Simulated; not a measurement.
# Two runs on Ir

System: Ir (R-3m, 6 atoms in the cell).
Method of run 1: DFT PBEsol, scalar-relativistic, plane waves, PAW, no spin polarisation.

The structure derives from an entry of the Crystallography Open Database. Text and figures count atoms from 1; the logs count them from 0 in places.

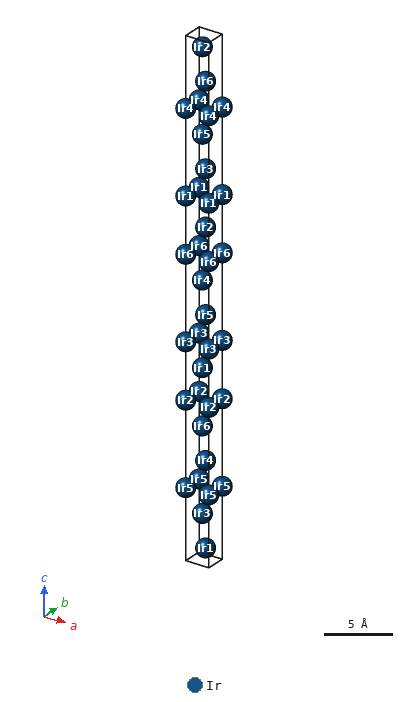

The structure as given in the input (spheres-only view of the cell 3 times as large as that of the calculation, set on its symmetry axes, seen slightly off an axis; atoms are numbered from 1 in the order of the input). An atom can appear more than once, as a periodic image.

### The input, run 1
```yaml
crystal:
  lattice:
    - [1.9197, -1.9197, 0.0]
    - [1.9197, 0.0, -1.9197]
    - [10.2384, 6.399, 6.399]
  atoms:
    - { symbol: Ir, position: [0.6111222222, 0.6111222222, 0.0833166667] }
    - { symbol: Ir, position: [-0.6111, -0.6111, 0.91665] }
    - { symbol: Ir, position: [0.1666777778, 0.1666777778, 0.2499833333] }
    - { symbol: Ir, position: [0.2777888889, 0.2777888889, 0.5833166667] }
    - { symbol: Ir, position: [-0.2777666667, -0.2777666667, 0.41665] }
    - { symbol: Ir, position: [-0.1666555556, -0.1666555556, 0.7499833333] }
basis:
  ecutwfc: 420
kpoints:
  mp_grid: { grid: [20, 20, 4] }
hamiltonian:
  xc: pbesol
scf:
  occupations: { method: gaussian, width: 0.15 }
output:
  forces: true
  stress: true
  eigenvalues: true
```

Command:
```bash
dft run input.yaml --threads 2 --pin off --max-ram 5120MiB --backend cpu --events-out ev --progress --plain --runs-dir out
```

Hardware: 2 threads of Arm Neoverse V2, 24 GiB of memory available, shared host.

### Output, shortened to warnings, some set-up lines, iterations and results (run 1)
```
Warning: crystal.symmetry: narrowed to the stabiliser of the k-point mesh — unitary ops 12 → 4; excluded 8 operations that carry a point of the 20×20×4 mesh (shift [0, 0, 0]) off the mesh (the run samples exactly the mesh kpoints.mp_grid names, as under crystal.symmetry.detect: false, and its converged state has the mesh's symmetry, not the crystal's; ε∞, the Born charges and the force constants …
Basis set: ecut = 420 eV, 1677 PW (Γ), exchange–correlation on 40×40×192 points (8 copies of the dense FFT grid, shifted against one another)
Symmetry: 4 space group operations
k-points: 432 of 1600
Initial density: superposition of atomic densities (neutral atoms: chi_scale 0, normalization atom), corrected by the library's trained network
[...]
SCF iter   1: F=—  HF=-70794.085561 eV  |F-HF|=—  |Δ(HF+E_count)|=         —  Δρ=8.36e-3  dr2=2.45e-1  ethr=1.77e-3  ⟨swp⟩=5.5  Hψ=88222  notcnv=0  defer=33
SCF iter   2: F=—  HF=-70794.084173 eV  |F-HF|=—  |Δ(HF+E_count)|=   1.39e-3  Δρ=4.60e-3  dr2=1.01e-1  ethr=2.41e-4  ⟨swp⟩=1.0  Hψ=31104  notcnv=0  defer=33
SCF iter   3: F=—  HF=-70794.082090 eV  |F-HF|=—  |Δ(HF+E_count)|=   2.08e-3  Δρ=6.36e-4  dr2=5.79e-3  ethr=9.93e-5  ⟨swp⟩=1.0  Hψ=25695  notcnv=0  defer=33
SCF iter   4: F=—  HF=-70794.081877 eV  |F-HF|=—  |Δ(HF+E_count)|=   2.13e-4  Δρ=1.83e-4  dr2=3.06e-4  ethr=5.68e-6  ⟨swp⟩=1.0  Hψ=25703  notcnv=0  defer=33
SCF iter   5: F=—  HF=-70794.081871 eV  |F-HF|=—  |Δ(HF+E_count)|=   5.55e-6  Δρ=5.66e-5  dr2=1.06e-5  ethr=3.00e-7  ⟨swp⟩=1.0  Hψ=25708  notcnv=0  defer=33
SCF iter   6: F=—  HF=-70794.081859 eV  |F-HF|=—  |Δ(HF+E_count)|=   1.21e-5  Δρ=9.46e-6  dr2=1.04e-7  ethr=9.80e-11  ⟨swp⟩=7.8  Hψ=107479  notcnv=0
SCF iter   7: F=-70794.081859 eV  HF=-70794.081859 eV  |F-HF|=4.31e-9  |Δ(HF+E_count)|=   2.75e-9  Δρ=1.86e-6  dr2=5.81e-9  ethr=9.80e-11  ⟨swp⟩=3.0  Hψ=71932  notcnv=0
SCF 1 converged in 7 iterations: F = -70794.081859 eV  dr2 = 5.81e-9
SCF converged after 7 iterations
Free energy (F): -70794.081859 eV
Harris-Foulkes:  -70794.081859 eV  (|F-HF|=4.31e-9)
Internal energy: -70794.019128 eV  (E = F + TS)
E sigma→0 (E₀):  -70794.050494 eV
Entropy (-TS):   -0.062731 eV (-10.455 meV/atom)
Fermi energy:    25.656010 eV
--- Per-component energies (eV) ---
  E_band       = -512.840471
  E_kinetic    = 3739.199703
  E_local      = -6398.112478  (includes V_loc(G=0)·N_el)
  E_nonlocal   = 454.707454
  E_hartree    = 2448.361729
  E_xc         = -1599.293286
  E_vxc        = -1798.568354  (∫ρ·V_xc dr)
  E_paw        = -54532.175619  (= ΣΔE_a)
  E_vpaw       = -1406.790394  (= ΣTr[D̂ρ^β])
  E_aug_tail   = 0.000311  (compensation charges beyond the density's cutoff)
  E_ewald      = -14908.298651
  E_core_change = 1.591709  (= ΣΔE_core)
  E_smearing   = -0.062731  (= −TS)
  E_closure    = 0.000000  (closes the sum)
  Σ components = -70794.081859   (vs F -70794.081859, Δ=0.00e0)
--- Forces (eV/Å), atoms counted from 1 ---
  atom   1  Ir     0.14757160     0.14856874     0.14856874
  atom   2  Ir    -0.14757160    -0.14856874    -0.14856874
  atom   3  Ir     0.03403059     0.03358474     0.03358474
  atom   4  Ir     0.05518398     0.05499377     0.05499377
  atom   5  Ir    -0.05518398    -0.05499377    -0.05499377
  atom   6  Ir    -0.03403059    -0.03358474    -0.03358474
  max |Σ_I F_I| component: 2.08e-17 eV/Å
--- Stress (GPa, compression-positive) ---
       -2.114505       0.047584       0.047584
        0.047584      -2.122372       0.031984
        0.047584       0.031984      -2.122372
  P = ⅓ Tr σ = -2.1197 GPa (-21.197 kbar)
```

The input of run 2 differs as follows (lines with − go, lines with + come):
```diff
-  xc: pbesol
+  xc: rpbe
+  n_extra_bands: 16
```

How does run 2 compare with run 1?

The total energies belong to different methods, so their difference says nothing on which is more stable or more accurate. The pressure goes from −2.12 to 13.83 GPa. The functional changes from PBEsol to RPBE. Along LDA, PBEsol, PBE and RPBE the binding weakens and the preferred volume grows, so the same cell is under more pressure with the later ones. The number of SCF iterations is the same.

### Output, shortened to warnings, some set-up lines, iterations and results (run 2)
```
Warning: crystal.symmetry: narrowed to the stabiliser of the k-point mesh — unitary ops 12 → 4; excluded 8 operations that carry a point of the 20×20×4 mesh (shift [0, 0, 0]) off the mesh (the run samples exactly the mesh kpoints.mp_grid names, as under crystal.symmetry.detect: false, and its converged state has the mesh's symmetry, not the crystal's; ε∞, the Born charges and the force constants …
Basis set: ecut = 420 eV, 1677 PW (Γ), exchange–correlation on 40×40×192 points (8 copies of the dense FFT grid, shifted against one another)
Symmetry: 4 space group operations
k-points: 432 of 1600
Initial density: superposition of atomic densities (neutral atoms: chi_scale 0, normalization atom), corrected by the library's trained network
[...]
SCF iter   1: F=—  HF=-71692.260425 eV  |F-HF|=—  |Δ(HF+E_count)|=         —  Δρ=6.77e-3  dr2=2.39e-1  ethr=1.77e-3  ⟨swp⟩=5.4  Hψ=100089  notcnv=0  defer=869
SCF iter   2: F=—  HF=-71692.267933 eV  |F-HF|=—  |Δ(HF+E_count)|=   7.51e-3  Δρ=3.86e-3  dr2=1.01e-1  ethr=2.34e-4  ⟨swp⟩=1.0  Hψ=33696  notcnv=0  defer=878
SCF iter   3: F=—  HF=-71692.269888 eV  |F-HF|=—  |Δ(HF+E_count)|=   1.96e-3  Δρ=5.07e-4  dr2=4.35e-3  ethr=9.90e-5  ⟨swp⟩=1.0  Hψ=25782  notcnv=0  defer=878
SCF iter   4: F=—  HF=-71692.269723 eV  |F-HF|=—  |Δ(HF+E_count)|=   1.65e-4  Δρ=2.12e-4  dr2=2.88e-4  ethr=4.27e-6  ⟨swp⟩=1.0  Hψ=25795  notcnv=0  defer=878
SCF iter   5: F=—  HF=-71692.269726 eV  |F-HF|=—  |Δ(HF+E_count)|=   3.28e-6  Δρ=4.18e-5  dr2=1.55e-6  ethr=2.82e-7  ⟨swp⟩=1.0  Hψ=25805  notcnv=0  defer=878
SCF iter   6: F=—  HF=-71692.269714 eV  |F-HF|=—  |Δ(HF+E_count)|=   1.20e-5  Δρ=7.65e-6  dr2=8.78e-8  ethr=9.80e-11  ⟨swp⟩=9.9  Hψ=124409  notcnv=0
SCF iter   7: F=-71692.269714 eV  HF=-71692.269714 eV  |F-HF|=4.19e-9  |Δ(HF+E_count)|=   6.45e-9  Δρ=1.53e-6  dr2=5.67e-9  ethr=8.60e-11  ⟨swp⟩=2.0  Hψ=76191  notcnv=0
SCF 1 converged in 7 iterations: F = -71692.269714 eV  dr2 = 5.67e-9
SCF converged after 7 iterations
Free energy (F): -71692.269714 eV
Harris-Foulkes:  -71692.269714 eV  (|F-HF|=4.19e-9)
Internal energy: -71692.206817 eV  (E = F + TS)
E sigma→0 (E₀):  -71692.238266 eV
Entropy (-TS):   -0.062897 eV (-10.483 meV/atom)
Fermi energy:    25.904857 eV
--- Per-component energies (eV) ---
  E_band       = -486.335054
  E_kinetic    = 3742.131349
  E_local      = -6380.085146  (includes V_loc(G=0)·N_el)
  E_nonlocal   = 430.584035
  E_hartree    = 2454.855187
  E_xc         = -1611.106027
  E_vxc        = -1802.670970  (∫ρ·V_xc dr)
  E_paw        = -55420.098787  (= ΣΔE_a)
  E_vpaw       = -1386.004487  (= ΣTr[D̂ρ^β])
  E_aug_tail   = 0.000357  (compensation charges beyond the density's cutoff)
  E_ewald      = -14908.298651
  E_core_change = -0.189133  (= ΣΔE_core)
  E_smearing   = -0.062897  (= −TS)
  E_closure    = 0.000000  (closes the sum)
  Σ components = -71692.269714   (vs F -71692.269714, Δ=0.00e0)
--- Forces (eV/Å), atoms counted from 1 ---
  atom   1  Ir     0.14909462     0.15013500     0.15013500
  atom   2  Ir    -0.14909462    -0.15013500    -0.15013500
  atom   3  Ir     0.03525184     0.03468911     0.03468911
  atom   4  Ir     0.05652568     0.05613967     0.05613967
  atom   5  Ir    -0.05652568    -0.05613967    -0.05613967
  atom   6  Ir    -0.03525184    -0.03468911    -0.03468911
  max |Σ_I F_I| component: 6.94e-18 eV/Å
--- Stress (GPa, compression-positive) ---
       13.837672       0.057477       0.057477
        0.057477      13.825817       0.042450
        0.057477       0.042450      13.825817
  P = ⅓ Tr σ = 13.8298 GPa (138.298 kbar)
```

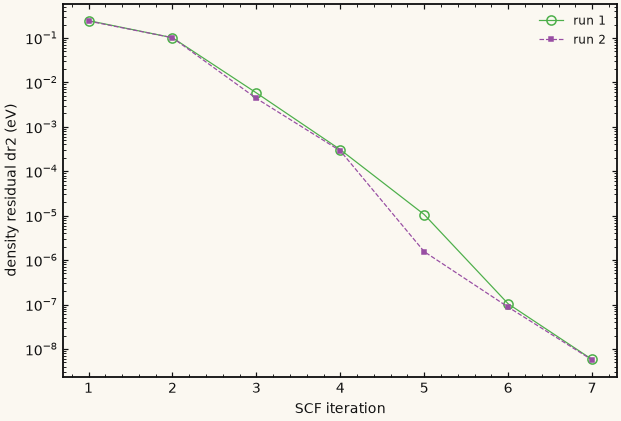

Convergence of the two runs: density residual dr2 against the SCF iteration. Run 1 takes 7 iterations in all, and run 2 takes 7.

### The two runs side by side

| quantity | run 1 | run 2 |
| --- | --- | --- |
| outcome | converged | converged |
| free energy per atom (eV) | −11799.0136 | −11948.7116 |
| energy per atom, smearing taken to zero (eV) | −11799.0084 | −11948.7064 |
| gap on the mesh (eV) | 0.00 | 0.00 |
| pressure (GPa) | −2.12 | 13.83 |
| largest force (eV/Å) | 0.257 | 0.259 |
| SCF iterations | 7 | 7 |
| irreducible k-points | 432 | 432 |
| plane waves at Γ | 1677 | 1677 |
| wall time (shared host) | 55 s | 60 s |

For both runs: Warnings: the k-point mesh lowers the symmetry that the run can use. Spin–orbit coupling is left out, which matters for Ir. For run 2: The cell is under a pressure of 13.8 GPa at this level, so it is not at its volume of zero pressure.
